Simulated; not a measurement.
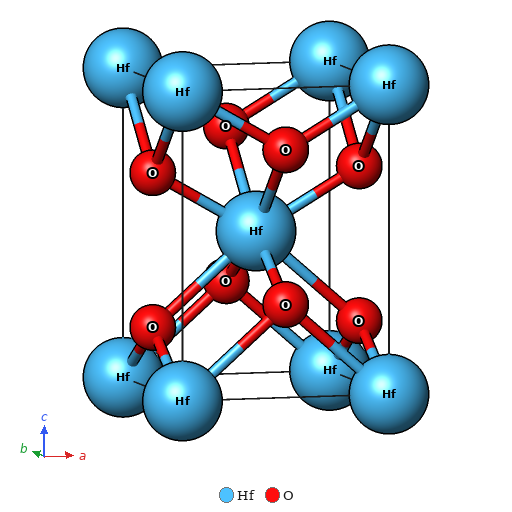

System: HfO₂, space group P4_2/nmc (No. 137). The picture shows the conventional cell.

Input file:
```
crystal:
  lattice:
    - [3.5804709376, 0.0, 0.0]
    - [0.0, 3.5804709376, 0.0]
    - [0.0, 0.0, 5.1913086883]
  atoms:
    - { symbol: Hf, position: [0.5, 0.5, 0.5] }
    - { symbol: Hf, position: [0.0, 0.0, 0.0] }
    - { symbol: O, position: [0.0, 0.5, 0.6992917068] }
    - { symbol: O, position: [0.5, 0.0, 0.8007082932] }
    - { symbol: O, position: [0.5, 0.0, 0.3007082932] }
    - { symbol: O, position: [0.0, 0.5, 0.1992917068] }
basis:
  ecutwfc: 420
kpoints:
  mp_grid: { grid: [6, 6, 6] }
hamiltonian:
  xc: pbe
scf:
  occupations: { method: fixed }
output:
  eigenvalues: true
phonons:
  method: dfpt
  dielectric: true
  rigid_motions: translations
  eigenvectors: true
```

Command:
```bash
dft run input.yaml --threads 1 --pin off --max-ram 3072MiB --backend cpu --events-out ev --progress --plain --runs-dir out
```

Method: infrared-active and silent optical phonons at the zone centre of an insulator with atoms at rest in the given cell, intensity summed over the level, zero macroscopic field, imaginary frequencies are negative, field response on a mesh refined by the program; PAW. Level: PBE, no spin polarisation.

```tsv
setting	value
wave cutoff	420 eV
k mesh	6×6×6
occupations	fixed
pressure	5 GPa
```

Predict the infrared spectrum of the zone-centre phonons.

The strongest infrared line is at 455.2 cm⁻¹, followed by 313.6 (56 % of it) and 74.1 (53 % of it).

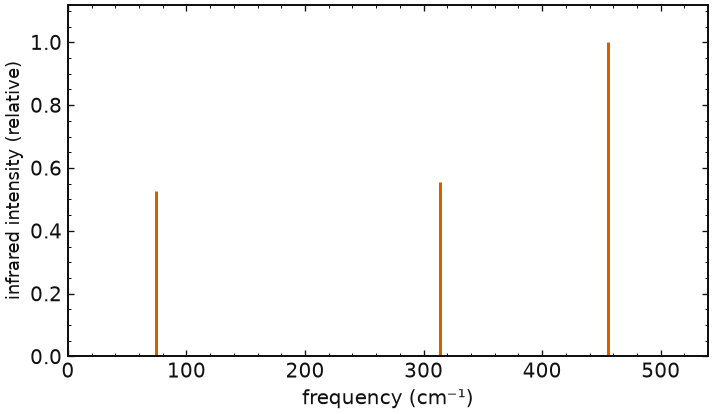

The spectrum is scaled to its strongest line. These are zero-field (TO) frequencies; inactive modes don't show.

Cost: the PBE phonon run behind this took 11 min on one thread of AMD EPYC 7R43 (Zen 3), with a peak memory of 1.6 GiB. The host was shared, and the program was a development build.
